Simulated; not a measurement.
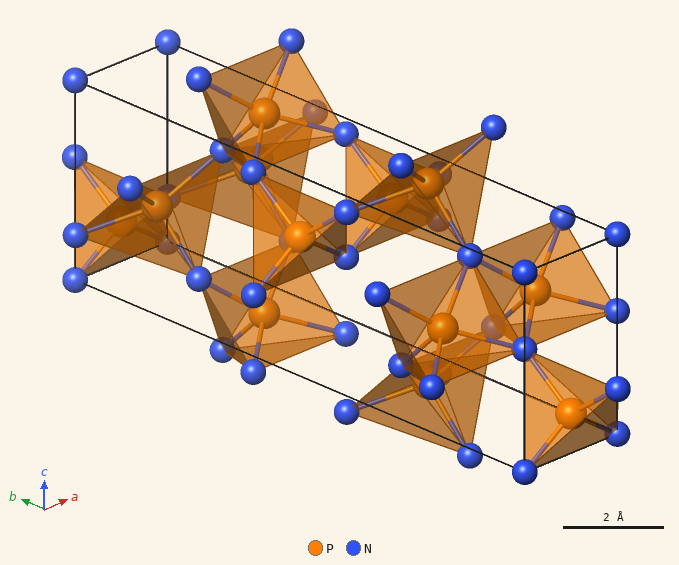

Shown here is a polyhedral view of the crystal, taken from a general direction. Atoms at the boundary of the conventional unit cell (the box) are drawn once for each face, edge or corner they touch. Some atoms of the next cells are drawn as well.

Size of the cell: a = 2.62 Å, b = 12.93 Å, c = 4.43 Å, α = 90.00°, β = 90.00°, γ = 90.00°.

Pairs joined by sticks: N–P up to 2.06 Å (cut-off distances).

The composition is P3N5.

### State the lattice type.

Body-centred orthorhombic.

### Determine the space group.

Imm2 (No. 44), with P on 4d, P on 2b, N on 4d, N on 2a and N on 4d.

### Does the bonding give isolated units, chains, sheets or a framework?

The bonds build a three-dimensional framework.

The initial geometry was a structure as deposited in the Crystallography Open Database. Earlier steps of the study may have refined or changed the cell and positions. It was set up as input for a calculation with the program.

The run behind this (8 atoms in its input) was stopped at its time limit after 7.3 min of wall time on 2 threads of AMD EPYC 7R13 (Zen 3), with a peak memory of 6.7 GiB. The host was shared, and the program was a development build.
